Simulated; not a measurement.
**Geometry relaxation of TiO₂**

System: TiO₂ (R-3m, 3 atoms in the cell).
Method: DFT PBE+D3(BJ), scalar-relativistic, plane waves, PAW, PAW set soft_1, no spin polarisation.

The structure derives from a Materials Project entry.

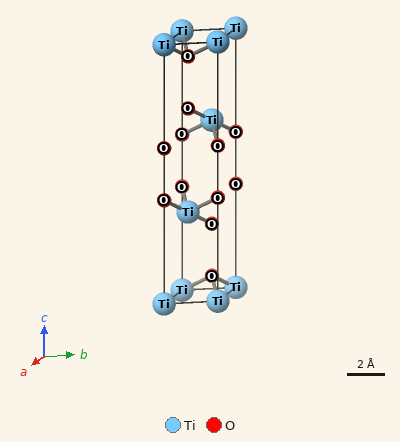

Fig. 1: The starting structure (ball-and-stick view of the cell 3 times as large as that of the calculation, set on its symmetry axes, seen slightly off an axis).

Summary

- outcome: converged
- space group (tolerance 0.01 Å): R-3m (166)
- electrons treated: 24
- free energy: −3638.8973 eV
- Fermi energy: 7.200 eV
- gap on the k-point mesh: 2.46 eV
- pressure: −0.01 GPa
- final volume: 37.26 Å³
- largest force (length of the vector) at the end: 0.001 eV/Å
- final cell: a = 5.163 Å, b = 5.163 Å, c = 5.163 Å, α = 33.46°, β = 33.46°, γ = 33.46°
- hardware: 1 thread of Arm Neoverse N1, 98 GiB of memory available, shared host
- wall time: 41 s
- peak memory: 0.42 GiB

Input file
```yaml
crystal:
  lattice:
    - [1.4862023484, 0.8580593259, 4.8692561771]
    - [-1.4862023484, 0.8580593259, 4.8692561771]
    - [0.0, -1.7161186518, 4.869256177]
  atoms:
    - { symbol: Ti, position: [0.0, 0.0, 0.0] }
    - { symbol: O, position: [0.6004139744, 0.6004139744, 0.6004139744] }
    - { symbol: O, position: [0.3995860256, 0.3995860256, 0.3995860256] }
basis:
  ecutwfc: 520.0
kpoints:
  mp_grid: { grid: [12, 12, 12] }
hamiltonian:
  xc: pbe
  pseudopotentials: { kind: paw, paw: { folder: soft_1 } }
  dispersion: d3bj
scf:
  occupations: { method: gaussian, width: 0.02 }
output:
  forces: true
  stress: true
  eigenvalues: true
  write_density: true
  write_potential: true
  elf: true
  volumetric_format: npy
relax:
  adjacent_minimum: "off"
  f_tol: 0.005
  max_steps: 80
  cell: { stress_tol: 0.05 }
```

Launch command:
```bash
dft run input.yaml --threads 1 --pin off --max-ram 2048MiB --backend cpu --events-out ev --progress --plain --runs-dir out
```

Output
```
basis.fft_grid_basis auto: the FFT boxes are laid along the combinations [[1, -1, 0], [0, 1, 0], [0, -1, 1]] of the cell's own vectors, 2.972, 5.163 and 2.972 Å long. The dense box has 24×40×24 points. Along the cell's own vectors, as sized, it would have 40×40×40, 2.78 times as many. Of the 12 symmetry operations that the crystal satisfies within crystal.symmetry.tolerance (time reversal apart; of a slab, those that keep its plane) the dense box along the cell's own vectors carries 12, and the one as laid loses 8 of those. basis.fft_grid_basis: typed keeps the cell's own vectors: state it where this run's energies or levels are differenced outside the engine with another run's, or held beside a run that keeps those vectors. Those combinations have planes normal to reciprocal vector 3, as the cell's own vectors have. Each planar average written beside output.write_density, output.write_potential has a row for each plane of the box: 24. The volumetric files lie along those combinations, not along the cell's own vectors: a cube or XSF file states them, and fields.json those of NumPy files.
Engine: dft, aarch64-unknown-linux-gnu
Pseudopotentials: kind: paw
Pseudopotential: Ti, paw, valence charge 12, recommended cutoff 420 eV (normal), [file]
Pseudopotential: O, paw, valence charge 6, recommended cutoff 420 eV (normal), [file]
Functional definition: PBE
  parameter kappa = 0.804
  parameter beta = 0.06672455060314922
  exchange = pbe_x(kappa = kappa, mu = beta*pi^2/3)
  correlation = pbe_c(beta = beta)
Crystal: 3 atoms, lattice volume = 37.257 Å³
Basis set: ecut = 520 eV, 1033 PW (Γ), FFT grids on a1−a2, a2, −a2+a3, exchange–correlation on 48×80×48 points (8 copies of the dense FFT grid, shifted against one another)
Bands: 16, of which v1, the nominal top of the filled ones, is band 12 counted from 1 (11 counted from 0)
Symmetry: 12 space group operations
Space group: R-3m (ITA 166), of the structure as read, at distance tolerance 3.3e-5 Å
k-points: 189 of 1728
Non-local potential: Ti, projectors of the file, l = 0: 3, l = 1: 2, l = 2: 3, l = 3: 1
Non-local potential: O, projectors of the file, l = 0: 2, l = 1: 2, l = 2: 1
PAW form: soft (Blöchl's): semilocal exchange-correlation on the pseudo side does not see the compensation charge
PAW one-centre angular grid: Ti, 590 points (default); XC on 64 Gauss nodes
PAW one-centre angular grid: O, 110 points (default); XC on 64 Gauss nodes
Initial density: superposition of atomic densities (chi_scale 0.1, normalization cell, long waves kept (reshape's long-wave potential 0.07 eV rms))
Initial wavefunctions: pseudopotential atomic-orbital guess
Functional: x = pbe(κ = 0.804, μ = 0.2195149727645171), c = pbe(β = 0.06672455060314922)
SCF iter   1: F=—  HF=-3639.400836 eV  |F-HF|=—  |Δ(HF+E_count)|=         —  Δρ=5.39e-2  dr2=1.90e0  ethr=3.10e-3  ⟨swp⟩=6.1  Hψ=14320  notcnv=0
preconditioner: auto → none  [insulator: Δε(μ)=2.110 eV  Ē_g=9.832 eV  σ=0.020 eV  W_gap=1.00  n_scr=8 (ndim 8)  ℏωp=24.3 eV  f_vac=0.082  D(μ)=0.00/eV (n_scr^D=0)  ε∞_Penn≈7.1]
SCF iter   2: F=—  HF=-3638.904326 eV  |F-HF|=—  |Δ(HF+E_count)|=   4.97e-1  Δρ=3.27e-2  dr2=4.24e-1  ethr=3.10e-3  ⟨swp⟩=2.2  Hψ=6474  notcnv=0
SCF iter   3: F=—  HF=-3639.014373 eV  |F-HF|=—  |Δ(HF+E_count)|=   1.10e-1  Δρ=4.91e-2  dr2=8.40e-1  ethr=1.77e-3  ⟨swp⟩=2.6  Hψ=5551  notcnv=0
SCF iter   4: F=—  HF=-3638.889098 eV  |F-HF|=—  |Δ(HF+E_count)|=   1.25e-1  Δρ=1.10e-2  dr2=3.34e-2  ethr=1.77e-3  ⟨swp⟩=2.2  Hψ=5531  notcnv=0
SCF iter   5: F=—  HF=-3638.897303 eV  |F-HF|=—  |Δ(HF+E_count)|=   8.20e-3  Δρ=1.06e-3  dr2=3.17e-4  ethr=1.39e-4  ⟨swp⟩=2.1  Hψ=4721  notcnv=0
SCF iter   6: F=—  HF=-3638.897359 eV  |F-HF|=—  |Δ(HF+E_count)|=   5.63e-5  Δρ=4.52e-4  dr2=4.88e-5  ethr=1.32e-6  ⟨swp⟩=2.0  Hψ=6055  notcnv=0
SCF iter   7: F=—  HF=-3638.897348 eV  |F-HF|=—  |Δ(HF+E_count)|=   1.15e-5  Δρ=1.18e-4  dr2=4.41e-6  ethr=2.03e-7  ⟨swp⟩=3.0  Hψ=5927  notcnv=0
SCF iter   8: F=-3638.897348 eV  HF=-3638.897348 eV  |F-HF|=1.70e-8  |Δ(HF+E_count)|=   1.05e-7  Δρ=1.48e-5  dr2=4.72e-8  ethr=4.17e-10  ⟨swp⟩=8.2  Hψ=22933  notcnv=0
SCF 1 converged in 8 iterations: F = -3638.897348 eV  dr2 = 4.72e-8
  greatest PAW one-centre occupation: 0.999 electrons in one spin orbital (limit 2), on the Ti atom at site 0 (counted from 0), in its partial waves of l = 0
relax step   1: F+E_penalty+E_count = -3638.89734802 eV  Δ(F+E_penalty+E_count) = +0.000e0 eV  max|allowed force component| = 5.326e-4 eV/Å  Δτ_max = 0.0000 Å  P = -0.006 GPa  Ω = 37.257 Å³  (8 SCF iters, dr2 threshold 1.00e-7 eV, accepted)
Initial density: handed on by an earlier stage of this run
Initial wavefunctions: pseudopotential atomic-orbital guess (no wavefunctions were taken with the density)
iter 1 solved again at ethr=7.86e-8 eV; its pass at ethr=3.10e-3 eV (dr2=1.89e-5 eV) is discarded
SCF iter   1: F=—  HF=-3638.897351 eV  |F-HF|=—  |Δ(HF+E_count)|=         —  Δρ=1.51e-5  dr2=4.90e-8  ethr=7.86e-8  ⟨swp⟩=4.1  Hψ=24475  notcnv=0
preconditioner: auto → none  [insulator: Δε(μ)=2.462 eV  Ē_g=10.041 eV  σ=0.020 eV  W_gap=1.00  n_scr=8 (ndim 8)  ℏωp=24.3 eV  f_vac=0.181  D(μ)=0.00/eV (n_scr^D=0)  ε∞_Penn≈6.9]
SCF iter   2: F=—  HF=-3638.897348 eV  |F-HF|=—  |Δ(HF+E_count)|=   2.56e-6  Δρ=9.97e-6  dr2=3.04e-8  ethr=2.04e-10  ⟨swp⟩=3.0  Hψ=5779  notcnv=0
SCF iter   3: F=—  HF=-3638.897348 eV  |F-HF|=—  |Δ(HF+E_count)|=   1.87e-9  Δρ=7.53e-6  dr2=2.27e-8  ethr=1.27e-10  ⟨swp⟩=2.1  Hψ=4469  notcnv=0
SCF iter   4: F=—  HF=-3638.897348 eV  |F-HF|=—  |Δ(HF+E_count)|=   1.62e-9  Δρ=2.52e-6  dr2=1.74e-9  ethr=9.46e-11  ⟨swp⟩=2.0  Hψ=3276  notcnv=0
SCF iter   5: F=-3638.897348 eV  HF=-3638.897348 eV  |F-HF|=3.87e-11  |Δ(HF+E_count)|=   1.10e-9  Δρ=3.69e-7  dr2=2.05e-11  ethr=1.00e-12  ⟨swp⟩=5.2  Hψ=16328  notcnv=0
SCF 2 converged in 5 iterations: F = -3638.897348 eV  dr2 = 2.05e-11
relax step   2: F+E_penalty+E_count = -3638.89734804 eV  Δ(F+E_penalty+E_count) = -1.886e-8 eV  max|allowed force component| = 5.797e-4 eV/Å  Δτ_max = 0.0000 Å  P = -0.007 GPa  Ω = 37.257 Å³  stress off target by 3.02e-2 GPa  SCF on the basis re-selected at this cell (its energy is not comparable with the rows above)  (5 SCF iters)
```

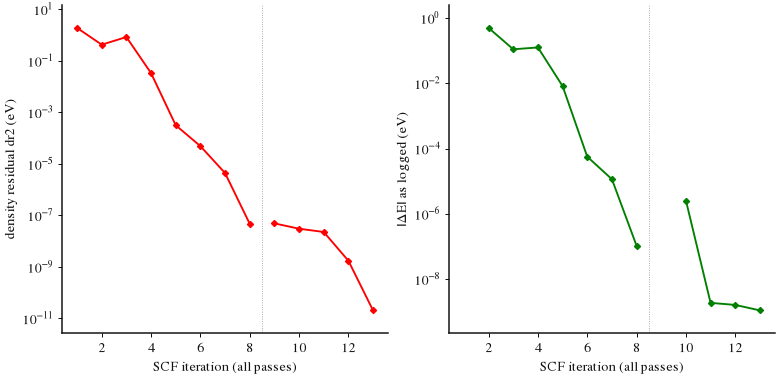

Fig. 2: Convergence of the self-consistent field: density residual dr2 and size of the energy change against the SCF iteration. The dotted lines part the SCF passes of the relaxation: geometry steps, rejected trials and re-solves on a re-selected basis. The passes take 8 and 5 iterations.

```
basis re-selected at this cell: Δ(F+E_penalty+E_count) = -1.886e-8 eV, ΔP = -0.001 GPa vs the last step (what re-selecting the basis moved, of the pressure what is left beyond the Pulay correction that the steps carried, after the strain that the cell walked since its last selection, with what the two solves' SCF thresholds leave and, on support functions, any second-order correction that the steps lacked; it is no measure of the basis error at this ecutwfc). This SCF's stress stands 3.02e-2 GPa from its target on what of the cell is left free (relax.cell.stress_tol is 5.00e-2 GPa) and its largest allowed force component is 5.80e-4 eV/Å (relax.f_tol is 5.00e-3 eV/Å): within both
SCF converged after 5 iterations
Free energy (F): -3638.897348 eV
Harris-Foulkes:  -3638.897348 eV  (|F-HF|=3.87e-11)
Internal energy: -3638.897348 eV  (E = F + TS)
E sigma→0 (E₀):  -3638.897348 eV
Fermi energy:    7.199601 eV
--- Per-component energies (eV) ---
  E_band       = -262.790764
  E_kinetic    = 615.738246
  E_local      = -2268.097062  (includes V_loc(G=0)·N_el)
  E_nonlocal   = 161.863433
  E_hartree    = 906.651164
  E_xc         = -260.270730
  E_vxc        = -329.365389  (∫ρ·V_xc dr)
  E_paw        = -1364.878908  (= ΣΔE_a)
  E_vpaw       = -256.232657  (= ΣTr[D̂ρ^β])
  E_aug_tail   = 0.000391  (compensation charges beyond the density's cutoff)
  E_ewald      = -1429.304479
  E_disp       = -0.599402  (pairwise vdW)
  E_smearing   = -0.000000  (= −TS)
  E_closure    = -0.000000  (closes the sum)
  Σ components = -3638.897348   (vs F -3638.897348, Δ=0.00e0)
--- Forces (eV/Å), atoms counted from 1 ---
  atom   1  Ti    -0.00000000     0.00000000     0.00000000
  atom   2  O      0.00000000    -0.00000000     0.00057970
  atom   3  O     -0.00000000     0.00000000    -0.00057970
  max |Σ_I F_I| component: 1.84e-30 eV/Å
--- Stress (GPa, compression-positive) ---
        0.004823       0.000000       0.000000
        0.000000       0.004823       0.000000
        0.000000       0.000000      -0.030228
  P = ⅓ Tr σ = -0.0069 GPa (-0.069 kbar)
--- Band table (eV; the first three rows and the last of 189) ---
  k-point 0: bands = ["-50.5683", "-26.8524", "-26.5619", "-26.5619", "-11.8163", "-9.9113", "1.6143", "2.0524", "2.0524", "5.4697", "5.4697", "5.6107", "8.4302", "8.4302", "10.0811", "12.6763"]
  k-point 1: bands = ["-50.5631", "-26.8433", "-26.6051", "-26.5699", "-11.7226", "-9.9630", "1.7234", "2.0325", "2.1249", "5.0929", "5.3140", "5.7017", "8.5406", "8.6005", "10.0551", "12.5008"]
  k-point 2: bands = ["-50.5491", "-26.8190", "-26.7208", "-26.5918", "-11.4670", "-10.0994", "2.0039", "2.0372", "2.3190", "4.2492", "4.9763", "5.8732", "8.7232", "8.9686", "9.9696", "12.1492"]
  k-point 188: bands = ["-50.5683", "-26.8534", "-26.5619", "-26.5619", "-11.7202", "-10.0555", "2.0259", "2.0259", "2.3559", "4.4816", "5.5330", "5.5330", "8.4341", "8.4341", "10.2410", "12.6235"]
--- Relaxed structure (1 steps of the walk, 1 accepted, 1 SCFs on fresh bases) ---
  F+E_penalty+E_count = -3638.89734804 eV   max|allowed force component| = 5.797e-4 eV/Å   (the final SCF, on the basis selected at the relaxed cell)
  cell:  # Å, volume = 37.2571 Å³
    - [1.486202348383551, 0.858059325814918, 4.869256177083333]
    - [-1.486202348383551, 0.858059325814918, 4.869256177083333]
    - [0.0, -1.7161186519135725, 4.869256177033333]
  atoms:
    - { symbol: Ti, position: [0.0, 0.0, 0.0] }
    - { symbol: O, position: [0.6004139743999999, 0.6004139743999999, 0.6004139743999999] }
    - { symbol: O, position: [0.39958602559999995, 0.39958602559999995, 0.39958602559999995] }
```

Trajectory as extended XYZ (Å, eV, eV/Å), 2 frames, from step=1 to step=2
```
3
Lattice="1.4862 0.8581 4.8693 -1.4862 0.8581 4.8693 0.0000 -1.7161 4.8693" Properties=species:S:1:pos:R:3:forces:R:3 step=1 energy=-3638.89735 pressure_GPa=-0.01
Ti    0.0000    0.0000    0.0000    0.0000   0.0000   0.0000
O     0.0000    0.0000    8.7707    0.0000   0.0000   0.0005
O     0.0000    0.0000    5.8371    0.0000   0.0000  -0.0005
3
Lattice="1.4862 0.8581 4.8693 -1.4862 0.8581 4.8693 0.0000 -1.7161 4.8693" Properties=species:S:1:pos:R:3:forces:R:3 step=2 energy=-3638.89735 pressure_GPa=-0.01
Ti    0.0000    0.0000    0.0000    0.0000   0.0000   0.0000
O     0.0000    0.0000    8.7707    0.0000   0.0000   0.0006
O     0.0000    0.0000    5.8371    0.0000   0.0000  -0.0006
```

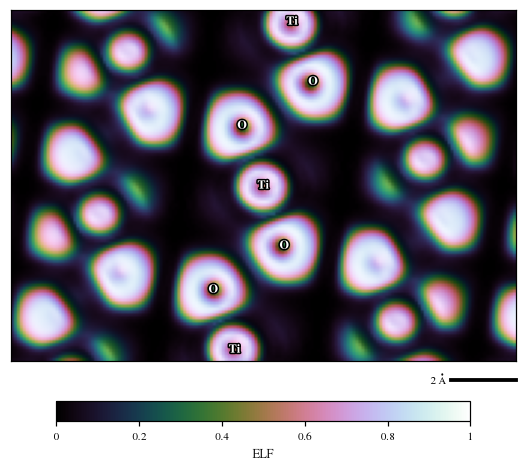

Fig. 3: ELF on the (111) plane of the conventional cell. The section cuts through Ti and O sites. Ti–O (1.97 Å): the ELF is about 0.20 at the midpoint. The strong features right at Ti lie inside the PAW spheres (semicore, d or f shells) and say nothing about bonding. Core electrons are frozen (PAW), so the fields are smoothed inside the atomic spheres.

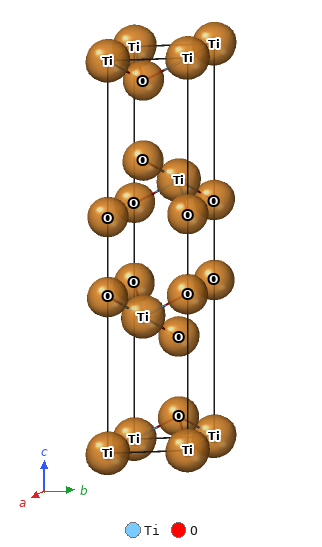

Fig. 4: Isosurface of the valence electron density at 1 e/Å³ (orange), seen slightly off an axis. Sticks mark near contacts. The outline is the cell set on symmetry axes. At this value the density breaks into separate islands; it holds about 70 % of the electrons treated as valence (semicore included). It is pinched off along the Ti–O (1.97 Å) contacts. On the grid the lowest density along these lines, outside the cores, is 0.71 e/Å³ (Ti–O, 1.97 Å).
